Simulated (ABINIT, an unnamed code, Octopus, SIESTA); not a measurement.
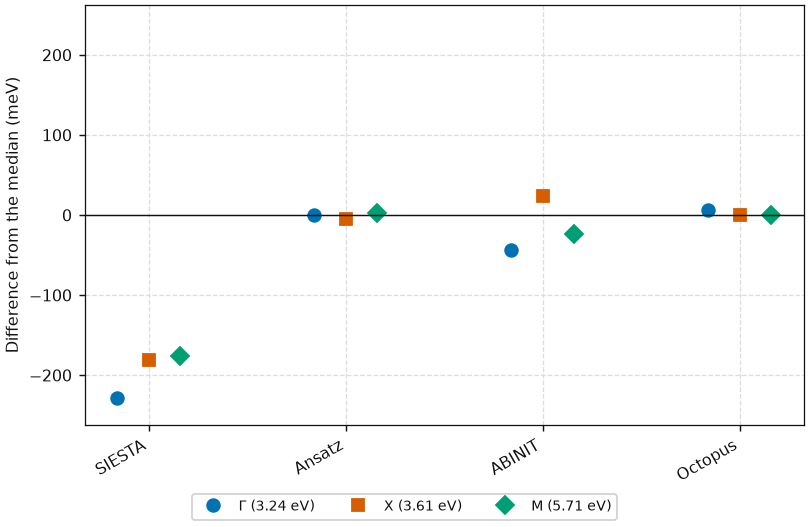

Lowest conduction level at each named k point, counted from the valence-band top at R, for cubic perovskite-type BaZrO3, space group Pm-3m (No. 221), 5 atoms in the cell; cubic a = 4.191 Å. Four programs ran PBE (no spin polarisation, no spin-orbit coupling) on the same cell and 6×6×6 k mesh. The plot shows each result less the median of the plane-wave and real-space runs, which the legend gives. The cell is at 4 GPa in the unnamed code.

> How well do the programs agree?

The plane-wave and real-space programs (unnamed code, ABINIT and Octopus) agree within 51 meV at these points. SIESTA departs by up to −228 meV (at Γ).

| program | kind | valence electrons | Γ (eV) | X (eV) | M (eV) |
| --- | --- | --- | --- | --- | --- |
| SIESTA | local basis | 40 | 3.012 | 3.431 | 5.534 |
| unnamed code | plane waves | 40 | 3.240 | 3.607 | 5.712 |
| ABINIT | plane waves | 40 | 3.196 | 3.636 | 5.686 |
| Octopus | real-space grid | 40 | 3.246 | 3.612 | 5.710 |

Settings. PseudoDojo 0.4 standard (PBE files), Fermi-Dirac smearing of 0.05 eV (SIESTA 5.4.2). Unnamed-code PAW, 420 eV cutoff, Fermi-Dirac smearing of 0.05 eV (unnamed code). JTH PAW PBE v2.0, 626 eV cutoff, Fermi-Dirac smearing of 0.05 eV (ABINIT 10.8.3 (patched build)). pseudodojo_pbe (PseudoDojo 0.5, PBE), Fermi-Dirac smearing of 0.05 eV (Octopus).

LDA, GGA and most meta-GGA functionals understate gaps. Octopus: the files of the heavy main-group elements may lack f projectors, which makes oxides come out too large. SIESTA: the basis of atomic orbitals isn't converged, which shifts gaps and empty levels.

Wall times with 5 atoms in the input: PBE single point in the unnamed code, 2 s on 2 threads. The times give a sense of scale. The hosts were shared, so the times are rough. The unnamed code was a development build.
